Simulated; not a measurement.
**Geometry relaxation, with input and output: Sr₄Ti₄O₁₁ (charge +2) (part 2 of 2)**

Continued. System: Sr₄Ti₄O₁₁ (defect cell, 19 atoms in the cell, total charge +2). Method: DFT r2SCAN, scalar-relativistic, plane waves, PAW, no spin polarisation; cutoff 500 eV, 2×2×2 k-mesh, Gaussian smearing of 0.02 eV. The structure derives from a Materials Project entry. It belongs to a series of runs on one base structure; here: O on a O site beside a O vacancy, charge +2, atoms relaxed.

Geometry of the input (Å; fractional positions):
```
-3.9073  3.9073  3.9073
3.9073  -3.9073  3.9073
3.9073  3.9073  -3.9073
Sr 0.5000  0.0000  0.5000
Sr 0.0000  0.5000  0.5000
Sr 0.0000  0.0000  0.0000
Sr 0.5000  0.5000  0.0000
Ti 0.5000  0.5000  0.5000
Ti -0.0000  -0.0000  0.5000
Ti 0.0000  0.5000  -0.0000
Ti 0.5000  0.0000  0.0000
O  0.7500  0.5000  0.7500
O  0.2500  -0.0000  0.7500
O  0.2500  0.5000  0.2500
O  0.7500  0.0000  0.2500
O  0.7500  0.7500  0.5000
O  0.7500  0.2500  0.0000
O  0.2500  0.7500  -0.0000
O  0.5000  0.2500  0.2500
O  0.0000  0.7500  0.2500
O  -0.0000  0.2500  0.7500
O  0.5000  0.7500  0.7500
```

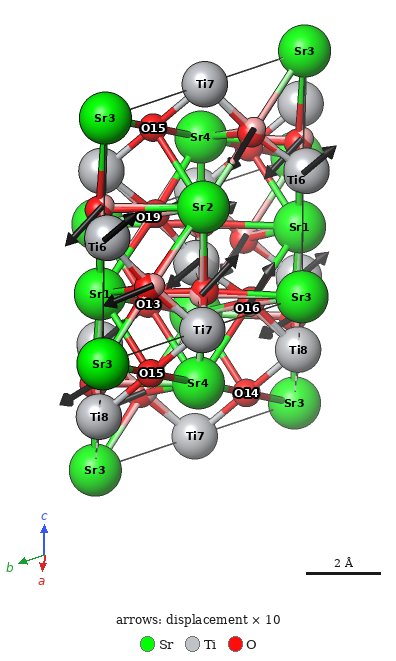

*Start (faint) and end (solid) with the displacements as black arrows, magnified 10 times (ball-and-stick view of the cell of the calculation, seen at an oblique angle).*

The energy falls by 85.7 meV per atom in 5 geometry steps. The largest force component goes from 5.1 to 0.018 eV/Å. The largest moves, 0.15 Å, are those of 8 atoms (O9, O10, O11, O12 and others). By element the largest moves are O 0.15 Å, Ti 0.13 Å, Sr 0.01 Å. The cell stays as it was. Among the contacts that change: Ti5–O13 1.954 → 1.826 Å, Sr1–O11 2.763 → 2.862 Å, Sr1–O10 2.763 → 2.668 Å, Ti7–O11 1.954 → 2.008 Å. Among the angles that change: O10–Ti6–O12 180.0° → 163.7°, Ti5–O16–Ti8 180.0° → 167.7°, O10–Ti8–O12 180.0° → 171.7°. (Atoms are counted from 1 in the order of the input.)

```
SCF converged after 2 iterations
Free energy (F): -30550.706062 eV
Harris-Foulkes:  -30550.706062 eV  (|F-HF|=3.39e-9)
Internal energy: -30550.706062 eV  (E = F + TS)
E sigma→0 (E₀):  -30550.706062 eV
Fermi energy:    10.514274 eV
--- Per-component energies (eV) ---
  E_band       = -1043.053998
  E_kinetic    = 3990.781294
  E_local      = -9583.761371  (includes V_loc(G=0)·N_el)
  E_nonlocal   = 1324.927693
  E_hartree    = 3372.837307
  E_xc         = -1831.190077
  E_vxc        = -2401.031184  (∫ρ·V_xc dr)
  E_paw        = -16833.045214  (= ΣΔE_a)
  E_vpaw       = -1268.213681  (= ΣTr[D̂ρ^β])
  E_aug_tail   = 0.011640  (compensation charges beyond the density's cutoff)
  E_vtau       = 148.555371  (kinetic-family band-sum trace: ∫τ·v_τ [+ j·A + Jᵃ·Aᵃ] dr)
  E_ewald      = -10989.318010
  E_core_change = -1.949325  (= ΣΔE_core)
  E_smearing   = -0.000000  (= −TS)
  E_closure    = -0.000000  (closes the sum)
  E_deformation_potential = 40.312533  (in the stress; not in F)
  Σ components = -30550.706062   (vs F -30550.706062, Δ=0.00e0)
--- Forces (eV/Å), atoms counted from 1 ---
  atom   1  Sr    -0.01533352     0.01533352    -0.00000000
  atom   2  Sr     0.01533352    -0.01533352     0.00000000
  atom   3  Sr    -0.01533352    -0.01533352     0.00000000
  atom   4  Sr     0.01533352     0.01533352    -0.00000000
  atom   5  Ti    -0.00000000    -0.00000000     0.01809882
  atom   6  Ti     0.00000000    -0.00000000    -0.01809882
  atom   7  Ti    -0.00000000    -0.00000000     0.00000000
  atom   8  Ti     0.00000000    -0.00000000     0.00000000
  atom   9  O     -0.00000000    -0.01204537     0.00122967
  atom  10  O      0.00000000    -0.01204537    -0.00122967
  atom  11  O     -0.00000000     0.01204537     0.00122967
  atom  12  O     -0.00000000     0.01204537    -0.00122967
  atom  13  O      0.00000000     0.00000000     0.00000000
  atom  14  O      0.00000000     0.00000000    -0.00000000
  atom  15  O     -0.00000000     0.00000000    -0.00000000
  atom  16  O      0.01204537    -0.00000000     0.00122967
  atom  17  O      0.01204537     0.00000000    -0.00122967
  atom  18  O     -0.01204537    -0.00000000    -0.00122967
  atom  19  O     -0.01204537     0.00000000     0.00122967
  max |Σ_I F_I| component: 8.67e-18 eV/Å
--- Band table (eV) ---
  k-point 0: bands = ["-49.5491", "-49.5491", "-49.4560", "-49.4541", "-24.9596", "-24.8626", "-24.7245", "-24.7245", "-24.7152", "-24.7148", "-24.7110", "-24.7109", "-24.6297", "-24.6297", "-24.6219", "-24.6219", "-23.9975", "-23.9968", "-23.9953", "-23.9953", "-9.5706", "-8.5576", "-8.5576", "-8.5359", "-8.4741", "-8.0525", "-7.9811", "-7.9811", "-7.9592", "-7.8354", "-7.8354", "-5.5748", "-5.5000", "-5.5000", "-5.4712", "-5.4301", "-5.3475", "-5.3475", "-5.3139", "-5.2046", "-5.1222", "-5.0563", "-5.0563", "4.5580", "5.1641", "5.1641", "5.2839", "5.5883", "5.6766", "5.6809", "5.6809", "5.8699", "6.0392", "6.0392", "6.0597", "6.1331", "6.1331", "6.2640", "6.4726", "6.5784", "6.6472", "6.7231", "6.7231", "6.8030", "7.2087", "7.2087", "8.0393", "8.1011", "8.1011", "8.2173", "8.5049", "8.5429", "8.5429", "8.5720", "8.7381", "8.8820", "12.3224", "12.3766", "12.3766", "12.6981", "12.8364", "12.8511", "12.8511", "12.9783", "13.1852", "13.2119", "13.4002", "13.4002", "13.7293", "13.8964", "15.6463", "15.6463", "15.9554", "15.9554", "16.4284"]
  k-point 1: bands = ["-49.5491", "-49.5491", "-49.4560", "-49.4541", "-24.9598", "-24.8625", "-24.7313", "-24.7313", "-24.7262", "-24.7228", "-24.7228", "-24.7225", "-24.6133", "-24.6133", "-24.6090", "-24.6090", "-24.0161", "-23.9932", "-23.9932", "-23.9834", "-9.5876", "-8.9537", "-8.7397", "-8.5169", "-8.0501", "-7.9410", "-7.9410", "-7.9064", "-7.8934", "-7.8934", "-7.8616", "-5.4846", "-5.4846", "-5.4612", "-5.4523", "-5.3801", "-5.3660", "-5.3660", "-5.3047", "-5.2187", "-5.2187", "-5.1237", "-5.0371", "4.5582", "4.8643", "4.9883", "5.0747", "5.1077", "5.1077", "5.1849", "5.3416", "5.9912", "6.0092", "6.0527", "6.0527", "6.4998", "6.4998", "6.6354", "6.6479", "6.6479", "6.9397", "7.1617", "7.1689", "7.1689", "7.3346", "7.5862", "7.6617", "7.6617", "7.9112", "8.3370", "8.3370", "8.3572", "8.3572", "8.9371", "8.9371", "9.3625", "11.6661", "12.2422", "12.2422", "12.9662", "12.9880", "12.9880", "13.1935", "13.2284", "13.2284", "13.4540", "13.5494", "13.8072", "13.8072", "13.9505", "13.9558", "14.8214", "14.8459", "15.6382", "16.4701"]
  k-point 2: bands = ["-49.5497", "-49.5484", "-49.4561", "-49.4540", "-24.9632", "-24.8587", "-24.7623", "-24.7319", "-24.7221", "-24.7169", "-24.7096", "-24.6857", "-24.6306", "-24.6209", "-24.6144", "-24.6081", "-24.0138", "-23.9952", "-23.9930", "-23.9836", "-9.5810", "-8.8639", "-8.8076", "-8.4681", "-8.0690", "-8.0471", "-7.9648", "-7.9292", "-7.9272", "-7.9034", "-7.7164", "-5.6231", "-5.5760", "-5.4450", "-5.3960", "-5.3520", "-5.3370", "-5.2953", "-5.2693", "-5.2629", "-5.2501", "-5.0760", "-5.0357", "4.5911", "4.8672", "5.0063", "5.0288", "5.0808", "5.1615", "5.5375", "5.5869", "5.8058", "5.9739", "6.0475", "6.0565", "6.0987", "6.2470", "6.4937", "6.6052", "6.6791", "6.9336", "6.9977", "7.1549", "7.6498", "7.6797", "7.7198", "7.8777", "7.9091", "7.9789", "8.0124", "8.0924", "8.4585", "8.4758", "8.7645", "8.8046", "9.0137", "11.8541", "12.0928", "12.2862", "12.5018", "12.5266", "12.6106", "13.1729", "13.2346", "13.3655", "13.5704", "13.6366", "13.6881", "13.8735", "14.0761", "14.6560", "15.0403", "15.5063", "15.9251", "16.3394"]
--- Relaxed structure (6 steps of the walk, 6 accepted, 0 SCFs on fresh bases) ---
  F+E_penalty+E_count = -30550.70606149 eV   max|allowed force component| = 1.809e-2 eV/Å
  atoms:
    - { symbol: Sr, position: [0.5008975782558113, -0.0008975782558112974, 0.5] }
    - { symbol: Sr, position: [-0.0008975782558112974, 0.5008975782558113, 0.5] }
    - { symbol: Sr, position: [-0.0008975782558112965, -0.0008975782558112983, -0.0017951565116225959] }
    - { symbol: Sr, position: [0.5008975782558113, 0.5008975782558113, 0.0017951565116225941] }
    - { symbol: Ti, position: [0.5163217380650809, 0.5163217380650809, 0.5] }
    - { symbol: Ti, position: [-0.016321738065080804, -0.016321738065080804, 0.5] }
    - { symbol: Ti, position: [0.0, 0.5, 0.0] }
    - { symbol: Ti, position: [0.5, 0.0, 0.0] }
    - { symbol: O, position: [0.7252507602652873, 0.4814966635213137, 0.7437540967439737] }
    - { symbol: O, position: [0.26225743322266004, 0.018503336478686266, 0.7437540967439737] }
    - { symbol: O, position: [0.23774256677733993, 0.4814966635213137, 0.25624590325602625] }
    - { symbol: O, position: [0.7747492397347124, 0.018503336478686266, 0.25624590325602625] }
    - { symbol: O, position: [0.75, 0.75, 0.5] }
    - { symbol: O, position: [0.75, 0.25, 0.0] }
    - { symbol: O, position: [0.25, 0.75, 0.0] }
    - { symbol: O, position: [0.4814966635213137, 0.23774256677733993, 0.25624590325602625] }
    - { symbol: O, position: [0.018503336478686266, 0.7747492397347124, 0.25624590325602625] }
    - { symbol: O, position: [0.018503336478686266, 0.26225743322266004, 0.7437540967439737] }
    - { symbol: O, position: [0.4814966635213137, 0.7252507602652873, 0.7437540967439737] }
```

## Trajectory as extended XYZ (Å, eV, eV/Å), 5 of the 6 frames kept, from step=1 to step=6
```
19
Lattice="-3.9073 3.9073 3.9073 3.9073 -3.9073 3.9073 3.9073 3.9073 -3.9073" Properties=species:S:1:pos:R:3:forces:R:3 step=1 energy=-30549.07855
Sr    0.0000    3.9073    0.0000   -0.8327   0.8327   0.0000
Sr    3.9073    0.0000    0.0000    0.8327  -0.8327   0.0000
Sr    0.0000    0.0000    0.0000   -0.8327  -0.8327   0.0000
Sr    0.0000    0.0000    3.9073    0.8327   0.8327   0.0000
Ti    1.9536    1.9536    1.9536    0.0000   0.0000   5.1396
Ti    1.9536    1.9536   -1.9536    0.0000   0.0000  -5.1396
Ti    1.9536   -1.9536    1.9536    0.0000   0.0000   0.0000
Ti   -1.9536    1.9536    1.9536    0.0000   0.0000   0.0000
O     1.9536    3.9073    1.9536    0.0000  -1.3780  -1.0617
O     1.9536    3.9073   -1.9536    0.0000  -1.3780   1.0617
O     1.9536    0.0000    1.9536    0.0000   1.3780  -1.0617
O    -1.9536    3.9073    1.9536    0.0000   1.3780   1.0617
O     1.9536    1.9536    3.9073    0.0000   0.0000   0.0000
O    -1.9536    1.9536    3.9073    0.0000   0.0000   0.0000
O     1.9536   -1.9536    3.9073    0.0000   0.0000   0.0000
O     0.0000    1.9536    1.9536    1.3780   0.0000  -1.0617
O     3.9073   -1.9536    1.9536    1.3780   0.0000   1.0617
O     3.9073    1.9536   -1.9536   -1.3780   0.0000   1.0617
O     3.9073    1.9536    1.9536   -1.3780   0.0000  -1.0617
19
Lattice="-3.9073 3.9073 3.9073 3.9073 -3.9073 3.9073 3.9073 3.9073 -3.9073" Properties=species:S:1:pos:R:3:forces:R:3 step=2 energy=-30550.07158
Sr   -0.1379    4.0452    0.0000    1.0740  -1.0740   0.0000
Sr    4.0452   -0.1379    0.0000   -1.0740   1.0740   0.0000
Sr   -0.1379   -0.1379    0.0000    1.0740   1.0740   0.0000
Sr    0.1379    0.1379    3.9073   -1.0740  -1.0740   0.0000
Ti    1.9536    1.9536    2.0647    0.0000   0.0000  -0.9237
Ti    1.9536    1.9536   -2.0647    0.0000   0.0000   0.9237
Ti    1.9536   -1.9536    1.9536    0.0000   0.0000   0.0000
Ti   -1.9536    1.9536    1.9536    0.0000   0.0000   0.0000
O     1.9536    3.8820    1.8793    0.0000  -0.7457  -0.1501
O     1.9536    3.8820   -1.8793    0.0000  -0.7457   0.1501
O     1.9536    0.0253    1.8793    0.0000   0.7457  -0.1501
O    -1.9536    3.9325    2.0280    0.0000   0.7457   0.1501
O     1.9536    1.9536    3.9073    0.0000   0.0000   0.0000
O    -1.9536    1.9536    3.9073    0.0000   0.0000   0.0000
O     1.9536   -1.9536    3.9073    0.0000   0.0000   0.0000
O     0.0253    1.9536    1.8793    0.7457   0.0000  -0.1501
O     3.9325   -1.9536    2.0280    0.7457   0.0000   0.1501
O     3.8820    1.9536   -1.8793   -0.7457   0.0000   0.1501
O     3.8820    1.9536    1.8793   -0.7457   0.0000  -0.1501
19
Lattice="-3.9073 3.9073 3.9073 3.9073 -3.9073 3.9073 3.9073 3.9073 -3.9073" Properties=species:S:1:pos:R:3:forces:R:3 step=3 energy=-30550.44820
Sr   -0.0815    3.9888    0.0000    0.4203  -0.4203   0.0000
Sr    3.9888   -0.0815    0.0000   -0.4203   0.4203   0.0000
Sr   -0.0815   -0.0815    0.0000    0.4203   0.4203   0.0000
Sr    0.0815    0.0815    3.9073   -0.4203  -0.4203   0.0000
Ti    1.9536    1.9536    2.0530    0.0000   0.0000   0.5880
Ti    1.9536    1.9536   -2.0530    0.0000   0.0000  -0.5880
Ti    1.9536   -1.9536    1.9536    0.0000   0.0000   0.0000
Ti   -1.9536    1.9536    1.9536    0.0000   0.0000   0.0000
O     1.9536    3.8692    1.8843    0.0000  -0.2084  -0.3562
O     1.9536    3.8692   -1.8843    0.0000  -0.2084   0.3562
O     1.9536    0.0381    1.8843    0.0000   0.2084  -0.3562
O    -1.9536    3.9454    2.0229    0.0000   0.2084   0.3562
O     1.9536    1.9536    3.9073    0.0000   0.0000   0.0000
O    -1.9536    1.9536    3.9073    0.0000   0.0000   0.0000
O     1.9536   -1.9536    3.9073    0.0000   0.0000   0.0000
O     0.0381    1.9536    1.8843    0.2084   0.0000  -0.3562
O     3.9454   -1.9536    2.0229    0.2084   0.0000   0.3562
O     3.8692    1.9536   -1.8843   -0.2084   0.0000   0.3562
O     3.8692    1.9536    1.8843   -0.2084   0.0000  -0.3562
19
Lattice="-3.9073 3.9073 3.9073 3.9073 -3.9073 3.9073 3.9073 3.9073 -3.9073" Properties=species:S:1:pos:R:3:forces:R:3 step=5 energy=-30550.70606
Sr   -0.0070    3.9143    0.0000   -0.0143   0.0143   0.0000
Sr    3.9143   -0.0070    0.0000    0.0143  -0.0143   0.0000
Sr   -0.0070   -0.0070    0.0000   -0.0143  -0.0143   0.0000
Sr    0.0070    0.0070    3.9073    0.0143   0.0143   0.0000
Ti    1.9536    1.9536    2.0812    0.0000   0.0000   0.0176
Ti    1.9536    1.9536   -2.0812    0.0000   0.0000  -0.0176
Ti    1.9536   -1.9536    1.9536    0.0000   0.0000   0.0000
Ti   -1.9536    1.9536    1.9536    0.0000   0.0000   0.0000
O     1.9536    3.8585    1.8090    0.0000  -0.0118   0.0012
O     1.9536    3.8585   -1.8090    0.0000  -0.0118  -0.0012
O     1.9536    0.0488    1.8090    0.0000   0.0118   0.0012
O    -1.9536    3.9561    2.0982    0.0000   0.0118  -0.0012
O     1.9536    1.9536    3.9073    0.0000   0.0000   0.0000
O    -1.9536    1.9536    3.9073    0.0000   0.0000   0.0000
O     1.9536   -1.9536    3.9073    0.0000   0.0000   0.0000
O     0.0488    1.9536    1.8090    0.0118   0.0000   0.0012
O     3.9561   -1.9536    2.0982    0.0118   0.0000  -0.0012
O     3.8585    1.9536   -1.8090   -0.0118   0.0000  -0.0012
O     3.8585    1.9536    1.8090   -0.0118   0.0000   0.0012
19
Lattice="-3.9073 3.9073 3.9073 3.9073 -3.9073 3.9073 3.9073 3.9073 -3.9073" Properties=species:S:1:pos:R:3:forces:R:3 step=6 energy=-30550.70606
Sr   -0.0070    3.9143    0.0000   -0.0153   0.0153   0.0000
Sr    3.9143   -0.0070    0.0000    0.0153  -0.0153   0.0000
Sr   -0.0070   -0.0070    0.0000   -0.0153  -0.0153   0.0000
Sr    0.0070    0.0070    3.9073    0.0153   0.0153   0.0000
Ti    1.9536    1.9536    2.0812    0.0000   0.0000   0.0181
Ti    1.9536    1.9536   -2.0812    0.0000   0.0000  -0.0181
Ti    1.9536   -1.9536    1.9536    0.0000   0.0000   0.0000
Ti   -1.9536    1.9536    1.9536    0.0000   0.0000   0.0000
O     1.9536    3.8585    1.8090    0.0000  -0.0120   0.0012
O     1.9536    3.8585   -1.8090    0.0000  -0.0120  -0.0012
O     1.9536    0.0488    1.8090    0.0000   0.0120   0.0012
O    -1.9536    3.9561    2.0982    0.0000   0.0120  -0.0012
O     1.9536    1.9536    3.9073    0.0000   0.0000   0.0000
O    -1.9536    1.9536    3.9073    0.0000   0.0000   0.0000
O     1.9536   -1.9536    3.9073    0.0000   0.0000   0.0000
O     0.0488    1.9536    1.8090    0.0120   0.0000   0.0012
O     3.9561   -1.9536    2.0982    0.0120   0.0000  -0.0012
O     3.8585    1.9536   -1.8090   -0.0120   0.0000  -0.0012
O     3.8585    1.9536    1.8090   -0.0120   0.0000   0.0012
```

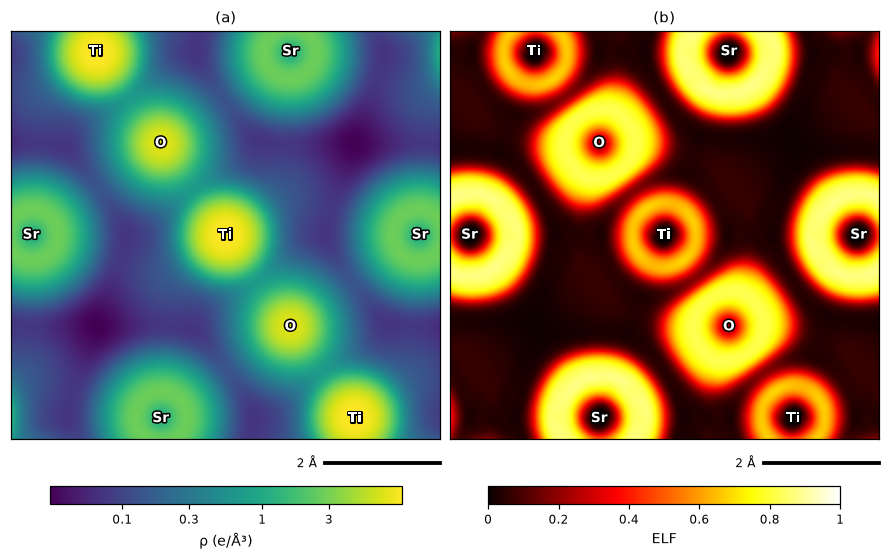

*(a) valence electron density; (b) electron localisation function on the (11̄0) plane of the calculation cell.*

The section cuts through Sr, Ti and O sites. Ti–O (1.95 Å): the density is about 0.7 e/Å³ at the midpoint; the ELF is about 0.20 at the midpoint. Away from the nuclei the density in this plane falls to 0.03 e/Å³ at its lowest. The strong features right at Sr and Ti lie inside the PAW spheres (semicore, d or f shells) and say nothing about bonding. The plotted fields are those of the smooth pseudo-waves, so they aren't physical inside the PAW spheres.

Time and hardware: the r2SCAN relaxation behind this (19 atoms in its input) needed 55 s of wall time on 8 threads of AMD EPYC (Zen 3), with a peak memory of 1.1 GiB. The command was `dft run input.yaml --threads 8 --pin off --max-ram 20480MiB --backend cpu --events-out ev --progress --plain --runs-dir out`. The host was shared with other jobs. The program was a development build.
